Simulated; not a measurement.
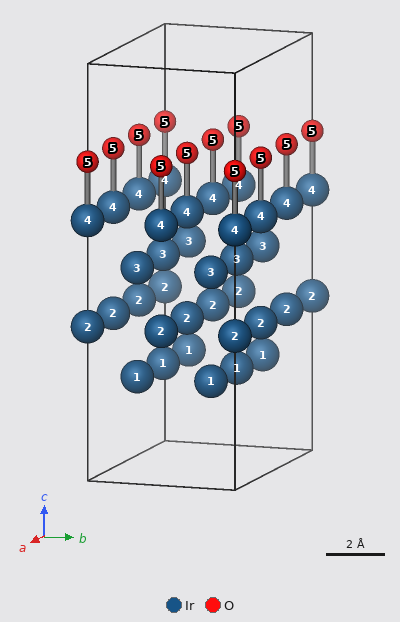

Figure 1. The structure as given in the input (ball-and-stick view of the 3 × 2 repeat of the cell, with the vacuum cut short, seen slightly off an axis; atoms are numbered from 1 in the order of the input). An atom can appear more than once, as a periodic image.

**Ir4O: geometry relaxation (part 1 of 2)**

System: Ir4O (slab, 5 atoms in the cell).
Method: DFT r2SCAN, scalar-relativistic, plane waves, PAW, no spin polarisation.

The structure derives from an entry of the Crystallography Open Database. The input holds or restrains some coordinates. It belongs to a series of runs on one base structure; here: O put at a top Ir site. Figures and captions count atoms from 1; the log counts them from 0 in places.

### Output
```
Engine: dft, x86_64-unknown-linux-gnu
Pseudopotentials: kind: paw
Pseudopotential: Ir, paw, valence charge 17, recommended cutoff 500 eV (meta_gga), Ir.paw
Pseudopotential: O, paw, valence charge 6, recommended cutoff 500 eV (meta_gga), O.paw
Functional definition: r2SCAN
  parameter k0 = 0.174
  parameter k1 = 0.065
  parameter a1 = 4.9479
  exchange = r2scan_x(k0 = k0, k1 = k1, a1 = a1)
  correlation = r2scan_c
Crystal: 5 atoms, lattice volume = 183.000 Å³
Basis set: ecut = 500 eV, 4519 PW (Γ), exchange–correlation on 80×80×768 points (64 copies of the dense FFT grid, shifted against one another)
Bands: 45, of which v1, the nominal top of the filled ones, is band 37 counted from 1 (36 counted from 0)
Symmetry: 8 space group operations
Space group: P4mm (ITA 99), of the structure as read, at distance tolerance 5.7e-5 Å
k-points: 21 of 121
Non-local potential: Ir, projectors of the file, l = 0: 3, l = 1: 2, l = 2: 2, l = 3: 1
Non-local potential: O, projectors of the file, l = 0: 2, l = 1: 2, l = 2: 1
PAW form: soft (Blöchl's): semilocal exchange-correlation on the pseudo side does not see the compensation charge
PAW frozen core: Ir, regenerated for the run's functional (the file was generated under x = pbe(κ = 0.804, μ = 0.2195149727645171), c = pbe(β = 0.06672455060314922))
PAW frozen core: O, regenerated for the run's functional (the file was generated under x = pbe(κ = 0.804, μ = 0.2195149727645171), c = pbe(β = 0.06672455060314922))
PAW one-centre angular grid: Ir, 590 points (default); XC on 160 Gauss nodes
PAW one-centre angular grid: O, 302 points (default); XC on 160 Gauss nodes
Initial density: superposition of atomic densities (neutral atoms: chi_scale 0, normalization atom), corrected by the library's trained network
Initial wavefunctions: pseudopotential atomic-orbital guess
Functional: x = r2scan, c = r2scan; τ floored in thin density (d = 2e-4 eV/Å³)
SCF iter   1: F=—  HF=-48357.569645 eV  |F-HF|=—  |Δ(HF+E_count)|=         —  Δρ=3.03e-2  dr2=1.25e1  dr2_τ=2.21e-1  ethr=1.77e-3  p=-0.125 e·Å  D=-1.24e-1 V/Å  ΔV_dip=3.06 eV  dr2_dipole=4.39e0  V_vac-E_F(+/−)=8.72/5.66 eV  ⟨swp⟩=9.3  Hψ=4579  notcnv=0
efield: sawtooth ramp at fractional position 0.9799 (placed from the atoms, in the widest stretch of the axis that holds none; the zero of the levels goes with the place), width 0.0400; the density the first Hamiltonian is built on has a dipole p = -0.125 e·Å; the dipole correction subtracts the counter field D = -1.24e-1 V/Å, which shifts the + side's vacuum level by +3.06 eV against the − side's; the planar-averaged density in the ramp window peaks in size at 1.6e-5 e/Å³
preconditioner: auto → LDOS  [metal: Δε(μ)=0.026 eV  Ē_g=7.099 eV  σ=0.100 eV  W_gap=0.14  n_scr=30 (ndim 8)  ℏωp=17.8 eV  f_vac=0.573  D(μ)=4.75/eV (n_scr^D=16)  β→1.0]
SCF iter   2: F=—  HF=-48357.506370 eV  |F-HF|=—  |Δ(HF+E_count)|=   6.33e-2  Δρ=2.19e-2  dr2=5.79e0  dr2_τ=3.37e-1  ethr=1.77e-3  p=-0.152 e·Å  D=-1.50e-1 V/Å  ΔV_dip=3.72 eV  dr2_dipole=1.98e0  V_vac-E_F(+/−)=9.28/5.56 eV  ⟨swp⟩=2.2  Hψ=1232  notcnv=0  defer=38
SCF iter   3: F=—  HF=-48357.463481 eV  |F-HF|=—  |Δ(HF+E_count)|=   4.29e-2  Δρ=4.31e-3  dr2=2.64e-1  dr2_τ=3.76e-3  ethr=1.77e-3  p=-0.138 e·Å  D=-1.37e-1 V/Å  ΔV_dip=3.38 eV  dr2_dipole=1.04e-1  V_vac-E_F(+/−)=9.02/5.63 eV  ⟨swp⟩=2.0  Hψ=983  notcnv=0  defer=38
SCF iter   4: F=—  HF=-48357.461898 eV  |F-HF|=—  |Δ(HF+E_count)|=   1.58e-3  Δρ=5.17e-4  dr2=2.01e-3  dr2_τ=1.13e-4  ethr=3.57e-4  p=-0.140 e·Å  D=-1.39e-1 V/Å  ΔV_dip=3.44 eV  dr2_dipole=3.99e-4  V_vac-E_F(+/−)=9.07/5.63 eV  ⟨swp⟩=1.7  Hψ=1224  notcnv=0  defer=36
SCF iter   5: F=—  HF=-48357.460836 eV  |F-HF|=—  |Δ(HF+E_count)|=   1.06e-3  Δρ=2.84e-4  dr2=7.01e-4  dr2_τ=1.11e-5  ethr=2.72e-6  p=-0.140 e·Å  D=-1.38e-1 V/Å  ΔV_dip=3.43 eV  dr2_dipole=2.55e-4  V_vac-E_F(+/−)=9.08/5.65 eV  ⟨swp⟩=2.7  Hψ=1588  notcnv=0  defer=36
SCF iter   6: F=—  HF=-48357.460867 eV  |F-HF|=—  |Δ(HF+E_count)|=   3.06e-5  Δρ=1.48e-4  dr2=1.53e-4  dr2_τ=2.84e-6  ethr=9.47e-7  p=-0.140 e·Å  D=-1.38e-1 V/Å  ΔV_dip=3.42 eV  dr2_dipole=3.94e-5  V_vac-E_F(+/−)=9.07/5.65 eV  ⟨swp⟩=1.2  Hψ=953  notcnv=0  defer=36
SCF iter   7: F=-48357.460861 eV  HF=-48357.460872 eV  |F-HF|=1.10e-5  |Δ(HF+E_count)|=   5.44e-6  Δρ=4.46e-5  dr2=1.00e-5  dr2_τ=1.52e-7  ethr=3.04e-8  p=-0.140 e·Å  D=-1.38e-1 V/Å  ΔV_dip=3.42 eV  dr2_dipole=3.10e-6  V_vac-E_F(+/−)=9.07/5.65 eV  ⟨swp⟩=22.6  Hψ=10669  notcnv=0
SCF 1 converged in 7 iterations: F = -48357.460861 eV  dr2 = 1.00e-5
  greatest PAW one-centre occupation: 1.001 electrons in one spin orbital (limit 2), on the Ir atom at site 0 (counted from 0), in its partial waves of l = 1
relax step   1: F+E_penalty+E_count = -48357.46086139 eV  Δ(F+E_penalty+E_count) = +0.000e0 eV  max|allowed force component| = 5.911e0 eV/Å  Δτ_max = 0.0000 Å  (7 SCF iters, dr2 threshold 2.25e-5 eV, accepted)
Initial density: handed on by an earlier stage of this run
Initial wavefunctions: those handed on with the density
SCF iter   1: F=—  HF=-48358.121187 eV  |F-HF|=—  |Δ(HF+E_count)|=         —  Δρ=2.47e-2  dr2=7.38e0  dr2_τ=7.32e0  ethr=3.10e-3  p=-0.140 e·Å  D=-1.38e-1 V/Å  ΔV_dip=3.42 eV  dr2_dipole=2.51e0  V_vac-E_F(+/−)=8.93/5.51 eV  ⟨swp⟩=5.2  Hψ=3213  notcnv=0  defer=5
efield: sawtooth ramp at fractional position 0.9799 (handed on by an earlier solve), width 0.0400; the density the first Hamiltonian is built on has a dipole p = -0.140 e·Å; the dipole correction subtracts the counter field D = -1.38e-1 V/Å, which shifts the + side's vacuum level by +3.42 eV against the − side's; the planar-averaged density in the ramp window peaks in size at 7.1e-6 e/Å³
preconditioner: auto → LDOS  [metal: Δε(μ)=0.047 eV  Ē_g=7.495 eV  σ=0.100 eV  W_gap=0.25  n_scr=30 (ndim 8)  ℏωp=17.8 eV  f_vac=0.579  D(μ)=6.76/eV (n_scr^D=56)  β→1.0]
SCF iter   2: F=—  HF=-48358.931959 eV  |F-HF|=—  |Δ(HF+E_count)|=   8.11e-1  Δρ=1.18e-2  dr2=2.15e-1  dr2_τ=1.07e-1  ethr=3.10e-3  p=-0.094 e·Å  D=-9.26e-2 V/Å  ΔV_dip=2.29 eV  dr2_dipole=1.04e-5  V_vac-E_F(+/−)=7.96/5.67 eV  ⟨swp⟩=3.0  Hψ=1737  notcnv=0  defer=37
SCF iter   3: F=—  HF=-48358.919133 eV  |F-HF|=—  |Δ(HF+E_count)|=   1.28e-2  Δρ=5.29e-3  dr2=1.08e-1  dr2_τ=1.31e-2  ethr=2.90e-4  p=-0.094 e·Å  D=-9.29e-2 V/Å  ΔV_dip=2.30 eV  dr2_dipole=5.84e-3  V_vac-E_F(+/−)=7.95/5.65 eV  ⟨swp⟩=3.0  Hψ=1996  notcnv=0  defer=39
SCF iter   4: F=—  HF=-48358.893957 eV  |F-HF|=—  |Δ(HF+E_count)|=   2.52e-2  Δρ=1.62e-3  dr2=7.55e-3  dr2_τ=3.58e-4  ethr=1.46e-4  p=-0.094 e·Å  D=-9.26e-2 V/Å  ΔV_dip=2.29 eV  dr2_dipole=7.27e-4  V_vac-E_F(+/−)=7.95/5.66 eV  ⟨swp⟩=2.8  Hψ=1928  notcnv=0  defer=39
SCF iter   5: F=—  HF=-48358.893862 eV  |F-HF|=—  |Δ(HF+E_count)|=   9.50e-5  Δρ=5.63e-4  dr2=8.90e-4  dr2_τ=1.17e-4  ethr=1.02e-5  p=-0.093 e·Å  D=-9.20e-2 V/Å  ΔV_dip=2.28 eV  dr2_dipole=6.88e-5  V_vac-E_F(+/−)=7.94/5.66 eV  ⟨swp⟩=2.3  Hψ=1474  notcnv=0  defer=38
SCF iter   6: F=—  HF=-48358.893973 eV  |F-HF|=—  |Δ(HF+E_count)|=   1.11e-4  Δρ=1.91e-4  dr2=7.89e-5  dr2_τ=1.31e-5  ethr=1.20e-6  p=-0.093 e·Å  D=-9.17e-2 V/Å  ΔV_dip=2.27 eV  dr2_dipole=3.95e-7  V_vac-E_F(+/−)=7.93/5.66 eV  ⟨swp⟩=2.5  Hψ=1477  notcnv=0  defer=38
SCF iter   7: F=-48358.893967 eV  HF=-48358.893971 eV  |F-HF|=4.43e-6  |Δ(HF+E_count)|=   1.54e-6  Δρ=6.48e-5  dr2=1.13e-5  dr2_τ=8.69e-7  ethr=1.07e-7  p=-0.093 e·Å  D=-9.16e-2 V/Å  ΔV_dip=2.27 eV  dr2_dipole=1.71e-7  V_vac-E_F(+/−)=7.93/5.66 eV  ⟨swp⟩=23.6  Hψ=11530  notcnv=0
SCF 2 converged in 7 iterations: F = -48358.893967 eV  dr2 = 1.13e-5
relax step   2: F+E_penalty+E_count = -48358.89396688 eV  Δ(F+E_penalty+E_count) = -1.433e0 eV  max|allowed force component| = 3.206e-1 eV/Å  Δτ_max = 0.1955 Å  (7 SCF iters, dr2 threshold 1.00e-4 eV, accepted)
iter 1 solved again at ethr=4.62e-4 eV; its pass at ethr=3.10e-3 eV (dr2=3.42e-1 eV) is discarded
SCF iter   1: F=—  HF=-48357.793154 eV  |F-HF|=—  |Δ(HF+E_count)|=         —  Δρ=1.34e-2  dr2=3.45e-1  dr2_τ=5.25e0  ethr=4.62e-4  p=-0.093 e·Å  D=-9.16e-2 V/Å  ΔV_dip=2.27 eV  dr2_dipole=3.11e-4  V_vac-E_F(+/−)=7.92/5.65 eV  ⟨swp⟩=2.0  Hψ=3909  notcnv=0  defer=23
efield: sawtooth ramp at fractional position 0.9799 (handed on by an earlier solve), width 0.0400; the density the first Hamiltonian is built on has a dipole p = -0.093 e·Å; the dipole correction subtracts the counter field D = -9.16e-2 V/Å, which shifts the + side's vacuum level by +2.27 eV against the − side's; the planar-averaged density in the ramp window peaks in size at 1.4e-5 e/Å³
preconditioner: auto → LDOS  [metal: Δε(μ)=0.074 eV  Ē_g=7.637 eV  σ=0.100 eV  W_gap=0.40  n_scr=30 (ndim 8)  ℏωp=17.8 eV  f_vac=0.587  D(μ)=5.43/eV (n_scr^D=22)  β→1.0]
SCF iter   2: F=—  HF=-48358.887342 eV  |F-HF|=—  |Δ(HF+E_count)|=    1.09e0  Δρ=6.60e-3  dr2=1.36e-1  dr2_τ=2.17e-2  ethr=4.62e-4  p=-0.086 e·Å  D=-8.50e-2 V/Å  ΔV_dip=2.11 eV  dr2_dipole=1.86e-3  V_vac-E_F(+/−)=7.74/5.64 eV  ⟨swp⟩=2.5  Hψ=1841  notcnv=0  defer=23
SCF iter   3: F=—  HF=-48358.875824 eV  |F-HF|=—  |Δ(HF+E_count)|=   1.15e-2  Δρ=1.86e-3  dr2=1.87e-2  dr2_τ=1.27e-3  ethr=1.83e-4  p=-0.088 e·Å  D=-8.71e-2 V/Å  ΔV_dip=2.16 eV  dr2_dipole=1.04e-3  V_vac-E_F(+/−)=7.80/5.64 eV  ⟨swp⟩=2.1  Hψ=1542  notcnv=0  defer=23
SCF iter   4: F=—  HF=-48358.874977 eV  |F-HF|=—  |Δ(HF+E_count)|=   8.46e-4  Δρ=1.07e-3  dr2=4.10e-3  dr2_τ=1.72e-4  ethr=2.53e-5  p=-0.089 e·Å  D=-8.82e-2 V/Å  ΔV_dip=2.18 eV  dr2_dipole=2.57e-4  V_vac-E_F(+/−)=7.82/5.63 eV  ⟨swp⟩=3.0  Hψ=1586  notcnv=0  defer=24
SCF iter   5: F=—  HF=-48358.874454 eV  |F-HF|=—  |Δ(HF+E_count)|=   5.23e-4  Δρ=3.64e-4  dr2=6.50e-4  dr2_τ=3.31e-5  ethr=5.54e-6  p=-0.090 e·Å  D=-8.93e-2 V/Å  ΔV_dip=2.21 eV  dr2_dipole=8.08e-6  V_vac-E_F(+/−)=7.84/5.62 eV  ⟨swp⟩=2.1  Hψ=1391  notcnv=0  defer=36
SCF iter   6: F=—  HF=-48358.874426 eV  |F-HF|=—  |Δ(HF+E_count)|=   2.84e-5  Δρ=1.05e-4  dr2=7.15e-5  dr2_τ=4.87e-6  ethr=8.78e-7  p=-0.091 e·Å  D=-8.97e-2 V/Å  ΔV_dip=2.22 eV  dr2_dipole=1.50e-5  V_vac-E_F(+/−)=7.85/5.63 eV  ⟨swp⟩=2.2  Hψ=1417  notcnv=0  defer=36
SCF iter   7: F=-48358.874437 eV  HF=-48358.874437 eV  |F-HF|=1.53e-7  |Δ(HF+E_count)|=   1.08e-5  Δρ=2.80e-5  dr2=1.73e-6  dr2_τ=3.41e-7  ethr=8.68e-9  p=-0.091 e·Å  D=-8.98e-2 V/Å  ΔV_dip=2.22 eV  dr2_dipole=4.46e-7  V_vac-E_F(+/−)=7.85/5.62 eV  ⟨swp⟩=21.2  Hψ=10659  notcnv=0
SCF 3 converged in 7 iterations: F = -48358.874437 eV  dr2 = 1.73e-6
relax step   3: F+E_penalty+E_count = -48358.87443693 eV  Δ(F+E_penalty+E_count) = +1.953e-2 eV  max|allowed force component| = 4.878e-1 eV/Å  Δτ_max = 0.1318 Å  (7 SCF iters, dr2 threshold 6.42e-6 eV, rejected (line search))
SCF iter   1: F=—  HF=-48358.535108 eV  |F-HF|=—  |Δ(HF+E_count)|=         —  Δρ=8.26e-3  dr2=1.04e-1  dr2_τ=2.17e0  ethr=1.98e-3  p=-0.091 e·Å  D=-8.98e-2 V/Å  ΔV_dip=2.22 eV  dr2_dipole=1.90e-2  V_vac-E_F(+/−)=7.83/5.61 eV  ⟨swp⟩=4.4  Hψ=2266  notcnv=0  defer=31
efield: sawtooth ramp at fractional position 0.9799 (handed on by an earlier solve), width 0.0400; the density the first Hamiltonian is built on has a dipole p = -0.091 e·Å; the dipole correction subtracts the counter field D = -8.98e-2 V/Å, which shifts the + side's vacuum level by +2.22 eV against the − side's; the planar-averaged density in the ramp window peaks in size at 1.1e-5 e/Å³
preconditioner: auto → LDOS  [metal: Δε(μ)=0.064 eV  Ē_g=7.533 eV  σ=0.100 eV  W_gap=0.33  n_scr=30 (ndim 8)  ℏωp=17.8 eV  f_vac=0.583  D(μ)=5.04/eV (n_scr^D=16)  β→1.0]
SCF iter   2: F=—  HF=-48358.912391 eV  |F-HF|=—  |Δ(HF+E_count)|=   3.77e-1  Δρ=4.55e-3  dr2=1.06e-1  dr2_τ=7.09e-3  ethr=1.41e-4  p=-0.095 e·Å  D=-9.36e-2 V/Å  ΔV_dip=2.32 eV  dr2_dipole=2.31e-2  V_vac-E_F(+/−)=7.98/5.67 eV  ⟨swp⟩=3.0  Hψ=2413  notcnv=0  defer=37
SCF iter   3: F=—  HF=-48358.903216 eV  |F-HF|=—  |Δ(HF+E_count)|=   9.17e-3  Δρ=1.19e-3  dr2=1.22e-2  dr2_τ=2.41e-4  ethr=1.41e-4  p=-0.093 e·Å  D=-9.22e-2 V/Å  ΔV_dip=2.28 eV  dr2_dipole=2.87e-3  V_vac-E_F(+/−)=7.93/5.65 eV  ⟨swp⟩=2.0  Hψ=1250  notcnv=0  defer=37
SCF iter   4: F=—  HF=-48358.903826 eV  |F-HF|=—  |Δ(HF+E_count)|=   6.09e-4  Δρ=7.92e-4  dr2=4.72e-3  dr2_τ=1.26e-4  ethr=1.65e-5  p=-0.093 e·Å  D=-9.16e-2 V/Å  ΔV_dip=2.27 eV  dr2_dipole=6.20e-4  V_vac-E_F(+/−)=7.91/5.64 eV  ⟨swp⟩=2.7  Hψ=1563  notcnv=0  defer=37
SCF iter   5: F=—  HF=-48358.903295 eV  |F-HF|=—  |Δ(HF+E_count)|=   5.30e-4  Δρ=2.09e-4  dr2=2.54e-4  dr2_τ=1.90e-5  ethr=6.38e-6  p=-0.092 e·Å  D=-9.10e-2 V/Å  ΔV_dip=2.25 eV  dr2_dipole=1.56e-5  V_vac-E_F(+/−)=7.90/5.65 eV  ⟨swp⟩=2.2  Hψ=1359  notcnv=0  defer=37
SCF iter   6: F=—  HF=-48358.903256 eV  |F-HF|=—  |Δ(HF+E_count)|=   3.97e-5  Δρ=5.98e-5  dr2=8.89e-6  dr2_τ=1.67e-6  ethr=3.44e-7  p=-0.092 e·Å  D=-9.10e-2 V/Å  ΔV_dip=2.25 eV  dr2_dipole=1.37e-6  V_vac-E_F(+/−)=7.90/5.64 eV  ⟨swp⟩=2.5  Hψ=1576  notcnv=0  defer=37
SCF iter   7: F=—  HF=-48358.903231 eV  |F-HF|=—  |Δ(HF+E_count)|=   2.49e-5  Δρ=1.97e-5  dr2=1.68e-6  dr2_τ=1.06e-7  ethr=1.20e-8  p=-0.092 e·Å  D=-9.09e-2 V/Å  ΔV_dip=2.25 eV  dr2_dipole=8.10e-8  V_vac-E_F(+/−)=7.90/5.64 eV  ⟨swp⟩=3.0  Hψ=1646  notcnv=0  defer=37
SCF iter   8: F=—  HF=-48358.903231 eV  |F-HF|=—  |Δ(HF+E_count)|=   2.77e-7  Δρ=6.64e-6  dr2=2.51e-7  dr2_τ=9.99e-9  ethr=2.27e-9  p=-0.092 e·Å  D=-9.09e-2 V/Å  ΔV_dip=2.25 eV  dr2_dipole=9.73e-8  V_vac-E_F(+/−)=7.90/5.65 eV  ⟨swp⟩=2.2  Hψ=1359  notcnv=0  defer=37
SCF iter   9: F=-48358.903231 eV  HF=-48358.903231 eV  |F-HF|=4.71e-9  |Δ(HF+E_count)|=   5.18e-8  Δρ=1.97e-6  dr2=1.48e-8  dr2_τ=7.72e-10  ethr=1.35e-10  p=-0.092 e·Å  D=-9.09e-2 V/Å  ΔV_dip=2.25 eV  dr2_dipole=5.86e-9  V_vac-E_F(+/−)=7.90/5.65 eV  ⟨swp⟩=20.1  Hψ=8462  notcnv=0
SCF 4 converged in 9 iterations: F = -48358.903231 eV  dr2 = 1.48e-8
relax step   4: F+E_penalty+E_count = -48358.90323107 eV  Δ(F+E_penalty+E_count) = -9.264e-3 eV  max|allowed force component| = 4.951e-3 eV/Å  Δτ_max = 0.0439 Å  (9 SCF iters, accepted)
iter 1 solved again at ethr=2.02e-11 eV; its pass at ethr=3.10e-3 eV (dr2=1.49e-8 eV) is discarded
SCF iter   1: F=—  HF=-48358.903231 eV  |F-HF|=—  |Δ(HF+E_count)|=         —  Δρ=1.97e-6  dr2=1.48e-8  dr2_τ=7.72e-10  ethr=2.02e-11  p=-0.092 e·Å  D=-9.09e-2 V/Å  ΔV_dip=2.25 eV  dr2_dipole=5.86e-9  V_vac-E_F(+/−)=7.90/5.65 eV  ⟨swp⟩=1.0  Hψ=2985  notcnv=0
efield: sawtooth ramp at fractional position 0.9799 (kept from the solve that this one continues, or follows in the run), width 0.0400; the density the first Hamiltonian is built on has a dipole p = -0.092 e·Å; the dipole correction subtracts the counter field D = -9.09e-2 V/Å, which shifts the + side's vacuum level by +2.25 eV against the − side's; the planar-averaged density in the ramp window peaks in size at 1.1e-5 e/Å³
preconditioner: auto → LDOS  [metal: Δε(μ)=0.064 eV  Ē_g=7.542 eV  σ=0.100 eV  W_gap=0.34  n_scr=30 (ndim 8)  ℏωp=17.8 eV  f_vac=0.583  D(μ)=5.08/eV (n_scr^D=16)  β→1.0]
SCF iter   2: F=-48358.903231 eV  HF=-48358.903231 eV  |F-HF|=7.79e-10  |Δ(HF+E_count)|=   1.87e-8  Δρ=8.48e-7  dr2=3.31e-9  dr2_τ=2.77e-10  ethr=2.00e-11  p=-0.092 e·Å  D=-9.09e-2 V/Å  ΔV_dip=2.25 eV  dr2_dipole=1.79e-10  V_vac-E_F(+/−)=7.90/5.65 eV  ⟨swp⟩=12.1  Hψ=6987  notcnv=0
SCF 5 converged in 2 iterations: F = -48358.903231 eV  dr2 = 3.31e-9
```

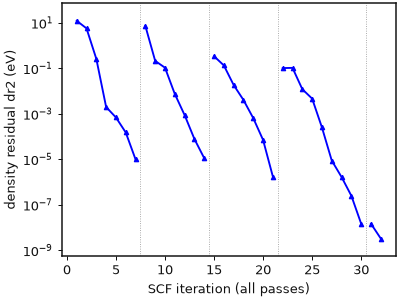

Figure 2. Convergence of the self-consistent field: density residual dr2 against the SCF iteration. Dotted lines part the SCF passes that the log prints in full.

Run time: the r2SCAN relaxation behind this (5 atoms in its input) needed 1.7 min of wall time on 2 threads of Intel Xeon Platinum 8259CL (Skylake/Cascade Lake), with a peak memory of 0.85 GiB. Command: `dft run input.yaml --threads 2 --pin off --max-ram 5120MiB --backend cpu --events-out ev --progress --plain --runs-dir out`. The host was shared, and the program was a development build.
